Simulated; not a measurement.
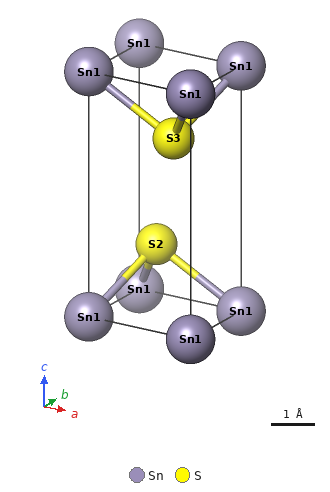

Fig. 1: The structure as given in the input (ball-and-stick view of the cell of the calculation, seen slightly off an axis; atoms are numbered from 1 in the order of the input).

## SnS2: one change and its effect

System: SnS2 (3 atoms in the cell).
Method of run A: DFT, PBE, plane-wave PAW, default files, scalar-relativistic, no spin polarisation.

The structure derives from an entry of the Crystallography Open Database. Text and figures count atoms from 1; the logs count them from 0 in places.

### Input, run A
```yaml
crystal:
  lattice:
    - [3.639, 0.0, 0.0]
    - [-1.8195, 3.1514664444, 0.0]
    - [0.0, 0.0, 5.868]
  atoms:
    - { symbol: Sn, position: [0.0, 0.0, 0.0] }
    - { symbol: S, position: [0.3333333333, 0.6666666667, 0.25] }
    - { symbol: S, position: [0.6666666667, 0.3333333333, 0.75] }
kpoints:
  mp_grid: { grid: [10, 10, 6] }
scf:
  occupations: { method: fermi_dirac, width: 0.01 }
hamiltonian:
  xc: pbe
  pseudopotentials: { kind: paw }
output:
  forces: true
  stress: true
  populations: true
  efg:
    quadrupole_moments_barn: { Sn: -0.132, S: -0.0694 }
    contact_densities: true
relax:
  f_tol: 0.02
  max_steps: 60
```

Launched with:
```bash
dft run input.yaml --threads 1 --pin off --max-ram 3072MiB --backend cpu --events-out ev --progress --plain --runs-dir out
```

Hardware: 1 thread of Arm Neoverse V2, 24 GiB of memory available, shared host.

### Output, shortened to warnings, some set-up lines, iterations and results (run A)
```
Warning: output.stress: scf.convergence.dr2_threshold = 1e-7 eV (the SCF's general default) is looser than the 3e-10 eV advised for a printed stress (1e-10 eV for each atom of the cell: 3). What an SCF threshold leaves in a stress goes as its square root, and in the free energy as the threshold itself, and one threshold admits the most on a small cell: of the crystals measured, under no hybrid …
Basis set: ecut = 420 eV, 1315 PW (Γ), exchange–correlation on 50×50×80 points (8 copies of the dense FFT grid, shifted against one another)
Symmetry: 12 space group operations
k-points: 72 of 600
Initial density: superposition of atomic densities (neutral atoms: chi_scale 0, normalization atom), corrected by the library's trained network
[...]
SCF iter   1: F=—  HF=-7829.400102 eV  |F-HF|=—  |Δ(HF+E_count)|=         —  Δρ=1.14e-3  dr2=7.70e-4  ethr=1.77e-3  ⟨swp⟩=6.6  Hψ=7373  notcnv=0
SCF iter   2: F=—  HF=-7829.399433 eV  |F-HF|=—  |Δ(HF+E_count)|=   6.70e-4  Δρ=6.13e-4  dr2=2.62e-4  ethr=2.96e-6  ⟨swp⟩=2.0  Hψ=3023  notcnv=0
SCF iter   3: F=—  HF=-7829.399603 eV  |F-HF|=—  |Δ(HF+E_count)|=   1.71e-4  Δρ=3.73e-4  dr2=6.33e-5  ethr=1.01e-6  ⟨swp⟩=2.0  Hψ=2448  notcnv=0
SCF iter   4: F=—  HF=-7829.399569 eV  |F-HF|=—  |Δ(HF+E_count)|=   3.43e-5  Δρ=1.51e-4  dr2=1.09e-5  ethr=2.44e-7  ⟨swp⟩=2.0  Hψ=1719  notcnv=0
SCF iter   5: F=-7829.399564 eV  HF=-7829.399568 eV  |F-HF|=3.65e-6  |Δ(HF+E_count)|=   1.28e-6  Δρ=6.46e-5  dr2=4.03e-6  ethr=4.20e-8  ⟨swp⟩=2.0  Hψ=2160  notcnv=0
[... 12 lines ...]
SCF iter   3: F=—  HF=-7829.404831 eV  |F-HF|=—  |Δ(HF+E_count)|=   8.36e-5  Δρ=1.30e-4  dr2=2.36e-5  ethr=1.29e-6  ⟨swp⟩=2.2  Hψ=1783  notcnv=0
SCF iter   4: F=—  HF=-7829.404886 eV  |F-HF|=—  |Δ(HF+E_count)|=   5.53e-5  Δρ=5.47e-5  dr2=1.65e-6  ethr=9.09e-8  ⟨swp⟩=2.1  Hψ=1604  notcnv=0
SCF iter   5: F=-7829.404887 eV  HF=-7829.404887 eV  |F-HF|=2.40e-8  |Δ(HF+E_count)|=   9.81e-7  Δρ=9.79e-6  dr2=9.02e-8  ethr=3.85e-10  ⟨swp⟩=3.5  Hψ=5386  notcnv=0
SCF 3 converged in 5 iterations: F = -7829.404887 eV  dr2 = 9.02e-8
relax step   3: F+E_penalty+E_count = -7829.40488732 eV  Δ(F+E_penalty+E_count) = -5.321e-3 eV  max|allowed force component| = 6.529e-3 eV/Å  Δτ_max = 0.0209 Å  (5 SCF iters, …
NSCF: frozen V_eff on 72 k-points
the band table was solved once a step of the walk had ended and its energy, with any forces and stress, was formed, with the checks that follow a solve (7218 applications of the Hamiltonian). They found nothing against the state; the energy, forces and stress were not computed again …
SCF converged after 5 iterations
Free energy (F): -7829.404887 eV
Harris-Foulkes:  -7829.404887 eV  (|F-HF|=2.40e-8)
Internal energy: -7829.404887 eV  (E = F + TS)
E sigma→0 (E₀):  -7829.404887 eV
Fermi energy:    7.352945 eV
--- Per-component energies (eV) ---
  E_band       = -115.587365
  E_kinetic    = 401.106708
  E_local      = -1559.568564  (includes V_loc(G=0)·N_el)
  E_nonlocal   = 27.090877
  E_hartree    = 829.945647
  E_xc         = -574.978545
  E_vxc        = -269.123515  (∫ρ·V_xc dr)
  E_paw        = -5343.282614  (= ΣΔE_a)
  E_vpaw       = -374.990680  (= ΣTr[D̂ρ^β])
  E_aug_tail   = 0.000003  (compensation charges beyond the density's cutoff)
  E_ewald      = -1609.718399
  E_smearing   = -0.000000  (= −TS)
  E_closure    = -0.000000  (closes the sum)
  Σ components = -7829.404887   (vs F -7829.404887, Δ=0.00e0)
--- Forces (eV/Å), atoms counted from 1 ---
  atom   1  Sn    -0.00000000     0.00000000     0.00000000
  atom   2  S     -0.00000000     0.00000000     0.00652940
  atom   3  S      0.00000000    -0.00000000    -0.00652940
  max |Σ_I F_I| component: 3.70e-17 eV/Å
--- Stress (GPa, compression-positive) ---
        3.726640       0.000000       0.000000
        0.000000       3.726640      -0.000000
        0.000000       0.000000       2.534573
  P = ⅓ Tr σ = 3.3293 GPa (33.293 kbar)
--- PAW observables at the nuclei: V_zz in 10²¹ V/m², potentials from the cell's mean, atoms counted from 1 ---
  atom   1  Sn V_zz =    +0.579781   η = 0.0000   by run symmetry: allowed   C_q = -1.8505 MHz
            electrostatic potential = -8169.815716 V   contact ρ = 1236309.372674 e/Å³
  atom   2  S  V_zz =    -3.859182   η = 0.0000   by run symmetry: allowed   C_q = +6.4760 MHz
            electrostatic potential = -1634.338005 V   contact ρ = 19771.918142 e/Å³
  atom   3  S  V_zz =    -3.859182   η = 0.0000   by run symmetry: allowed   C_q = +6.4760 MHz
            electrostatic potential = -1634.338005 V   contact ρ = 19771.918142 e/Å³
--- Relaxed structure (3 steps of the walk, 2 accepted, 0 SCFs on fresh bases) ---
  F+E_penalty+E_count = -7829.40488732 eV   max|allowed force component| = 6.529e-3 eV/Å
  atoms:
    - { symbol: Sn, position: [7.456203833940029e-36, -2.0370727705914015e-35, 0.0] }
    - { symbol: S, position: [0.33333333333333337, 0.6666666666666667, 0.253562454352951] }
[...]
```

The input of run B differs as follows (lines with − go, lines with + come):
```diff
-  xc: pbe
+  xc: r2scan
```

What does this change do to the results?

The total energies belong to different methods, so their difference says nothing on which is more stable or more accurate. The gap on the mesh goes from 1.38 to 1.75 eV. The pressure goes from 3.33 to 2.08 GPa. The functional changes from PBE to r2SCAN. The SCF takes 10 iterations over all geometry steps against 16. The default cutoff goes from 420 to 500 eV with the change. On the same kind of shared host run B took about 2.3 times as long.

### Output, shortened to warnings, some set-up lines, iterations and results (run B)
```
Warning: output.stress: scf.convergence.dr2_threshold = 1e-7 eV (the SCF's general default) is looser than the 3e-10 eV advised for a printed stress (1e-10 eV for each atom of the cell: 3). What an SCF threshold leaves in a stress goes as its square root, and in the free energy as the threshold itself, and one threshold admits the most on a small cell: of the crystals measured, under no hybrid …
Basis set: ecut = 500 eV, 1737 PW (Γ), exchange–correlation on 108×108×180 points (64 copies of the dense FFT grid, shifted against one another)
Symmetry: 12 space group operations
k-points: 72 of 600
Initial density: superposition of atomic densities (neutral atoms: chi_scale 0, normalization atom), corrected by the library's trained network
[...]
SCF iter   1: F=—  HF=-7851.688288 eV  |F-HF|=—  |Δ(HF+E_count)|=         —  Δρ=6.30e-3  dr2=1.69e-2  dr2_τ=1.79e-2  ethr=1.77e-3  ⟨swp⟩=6.8  Hψ=7477  notcnv=0
SCF iter   2: F=—  HF=-7851.718334 eV  |F-HF|=—  |Δ(HF+E_count)|=   3.00e-2  Δρ=3.50e-3  dr2=5.46e-3  dr2_τ=6.61e-5  ethr=6.49e-5  ⟨swp⟩=2.5  Hψ=2778  notcnv=0
SCF iter   3: F=—  HF=-7851.717969 eV  |F-HF|=—  |Δ(HF+E_count)|=   3.64e-4  Δρ=5.29e-4  dr2=1.74e-4  dr2_τ=1.55e-5  ethr=2.10e-5  ⟨swp⟩=2.8  Hψ=2047  notcnv=0
SCF iter   4: F=—  HF=-7851.717908 eV  |F-HF|=—  |Δ(HF+E_count)|=   6.11e-5  Δρ=1.21e-4  dr2=6.31e-6  dr2_τ=9.31e-7  ethr=6.71e-7  ⟨swp⟩=2.0  Hψ=2448  notcnv=0
SCF iter   5: F=-7851.717913 eV  HF=-7851.717912 eV  |F-HF|=4.59e-7  |Δ(HF+E_count)|=   4.19e-6  Δρ=3.86e-5  dr2=7.24e-7  dr2_τ=2.02e-8  ethr=2.43e-8  ⟨swp⟩=2.3  Hψ=1789  …
[... 5 lines ...]
SCF 2 converged in 2 iterations: F = -7851.717913 eV  dr2 = 8.60e-9
relax step   2: F+E_penalty+E_count = -7851.71791318 eV  Δ(F+E_penalty+E_count) = -2.785e-8 eV  max|allowed force component| = 1.879e-2 eV/Å  Δτ_max = 0.0000 Å  (2 SCF iters, …
SCF iter   1: F=—  HF=-7851.717913 eV  |F-HF|=—  |Δ(HF+E_count)|=         —  Δρ=3.59e-6  dr2=8.60e-9  dr2_τ=2.45e-10  ethr=3.30e-11  ⟨swp⟩=1.0  Hψ=6690  notcnv=0
SCF iter   2: F=-7851.717913 eV  HF=-7851.717913 eV  |F-HF|=2.42e-9  |Δ(HF+E_count)|=   3.85e-9  Δρ=2.21e-6  dr2=2.94e-9  dr2_τ=4.29e-11  ethr=3.30e-11  ⟨swp⟩=3.1  Hψ=3215  …
SCF 3 converged in 2 iterations: F = -7851.717913 eV  dr2 = 2.94e-9
NSCF: frozen V_eff on 72 k-points
the band table was solved once a step of the walk had ended and its energy, with any forces and stress, was formed, with the checks that follow a solve (6698 applications of the Hamiltonian). They found nothing against the state; the energy, forces and stress were not computed again …
SCF converged after 2 iterations
Free energy (F): -7851.717913 eV
Harris-Foulkes:  -7851.717913 eV  (|F-HF|=2.42e-9)
Internal energy: -7851.717913 eV  (E = F + TS)
E sigma→0 (E₀):  -7851.717913 eV
Fermi energy:    7.282231 eV
--- Per-component energies (eV) ---
  E_band       = -132.513200
  E_kinetic    = 400.708588
  E_local      = -1577.199682  (includes V_loc(G=0)·N_el)
  E_nonlocal   = 26.267200
  E_hartree    = 839.174864
  E_xc         = -556.015550
  E_vxc        = -290.648803  (∫ρ·V_xc dr)
  E_paw        = -5385.511217  (= ΣΔE_a)
  E_vpaw       = -385.090227  (= ΣTr[D̂ρ^β])
  E_aug_tail   = 0.000002  (compensation charges beyond the density's cutoff)
  E_vtau       = 15.099183  (kinetic-family band-sum trace: ∫τ·v_τ [+ j·A + Jᵃ·Aᵃ] dr)
  E_ewald      = -1599.657904
  E_core_change = 0.515786  (= ΣΔE_core)
  E_smearing   = -0.000000  (= −TS)
  E_closure    = 0.000000  (closes the sum)
  Σ components = -7851.717913   (vs F -7851.717913, Δ=0.00e0)
--- Forces (eV/Å), atoms counted from 1 ---
  atom   1  Sn     0.00000000    -0.00000000     0.00000000
  atom   2  S      0.00000000     0.00000000    -0.01881284
  atom   3  S     -0.00000000    -0.00000000     0.01881284
  max |Σ_I F_I| component: 3.70e-17 eV/Å
--- Stress (GPa, compression-positive) ---
        2.261757       0.000000       0.000000
        0.000000       2.261757      -0.000000
        0.000000      -0.000000       1.706845
  P = ⅓ Tr σ = 2.0768 GPa (20.768 kbar)
--- PAW observables at the nuclei: V_zz in 10²¹ V/m², potentials from the cell's mean, atoms counted from 1 ---
  atom   1  Sn V_zz =    +0.886140   η = 0.0000   by run symmetry: allowed   C_q = -2.8283 MHz
            electrostatic potential = -8169.940506 V   contact ρ = 1235512.506090 e/Å³
  atom   2  S  V_zz =    -4.567644   η = 0.0000   by run symmetry: allowed   C_q = +7.6649 MHz
            electrostatic potential = -1633.886529 V   contact ρ = 19741.571624 e/Å³
  atom   3  S  V_zz =    -4.567644   η = 0.0000   by run symmetry: allowed   C_q = +7.6649 MHz
            electrostatic potential = -1633.886529 V   contact ρ = 19741.571624 e/Å³
--- Relaxed structure (2 steps of the walk, 2 accepted, 0 SCFs on fresh bases) ---
  F+E_penalty+E_count = -7851.71791318 eV   max|allowed force component| = 1.879e-2 eV/Å
  atoms:
    - { symbol: Sn, position: [0.0, 0.0, 0.0] }
[...]
```

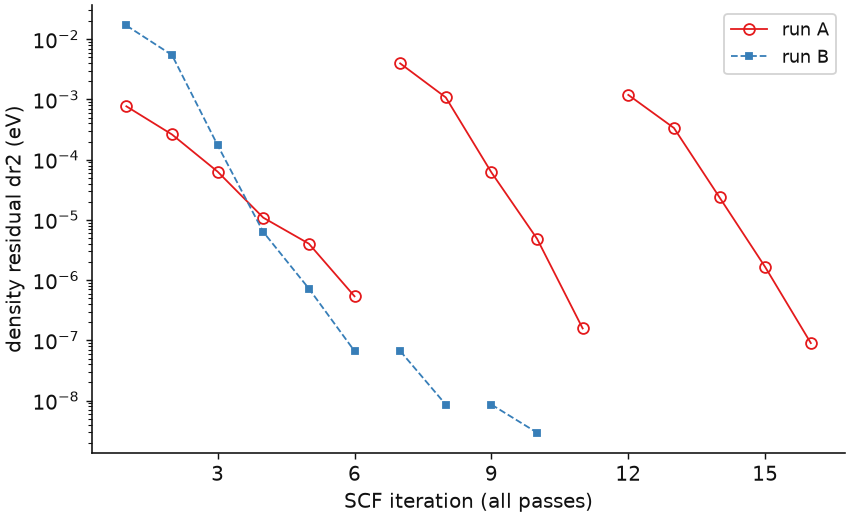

Fig. 2: Convergence of the two runs: density residual dr2 against the SCF iteration. A break in a curve parts two SCF passes. Run A takes 16 iterations in all, and run B takes 10.

### The two runs side by side

| quantity | run A | run B |
| --- | --- | --- |
| outcome | converged | converged |
| free energy per atom (eV) | −2609.8016 | −2617.2393 |
| gap on the mesh (eV) | 1.38 | 1.75 |
| pressure (GPa) | 3.33 | 2.08 |
| largest force (eV/Å) | 0.007 | 0.019 |
| SCF iterations | 16 | 10 |
| irreducible k-points | 72 | 72 |
| wall time (shared host) | 12 s | 26 s |

For both runs: Warnings: the field gradients leave out spin–orbit coupling; the SCF threshold is looser than advised for the printed stress.
